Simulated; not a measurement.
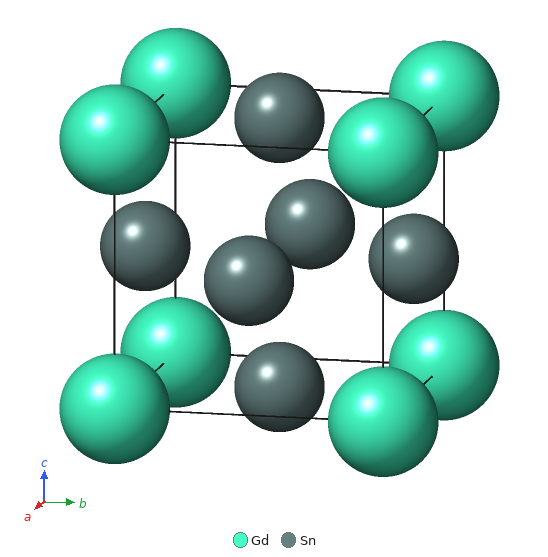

Figure: spheres-only view slightly off an axis. The parallelepiped is the conventional unit cell.

The cell measures a = 4.67 Å, b = 4.67 Å, c = 4.67 Å, α = 90.00°, β = 90.00°, γ = 90.00°.

Question: What is the chemical formula?

Answer: GdSn3. The cell holds 1 Gd, 3 Sn, counting shared atoms by their share.

Question: What space-group symmetry does the structure have?

Answer: Pm-3m (No. 221), with Gd on 1a and Sn on 3c.

Question: Structure type?

Answer: Cu₃Au (L1₂) type.

Its origin is a structure as deposited in the Crystallography Open Database. Earlier steps of the study may have refined or changed the cell and positions. The program was used for an electronic-structure calculation on it.

Cost: the run behind this (4 atoms in its input) took 57 s (wall time) on one thread (processor not recorded). The program was a development build.
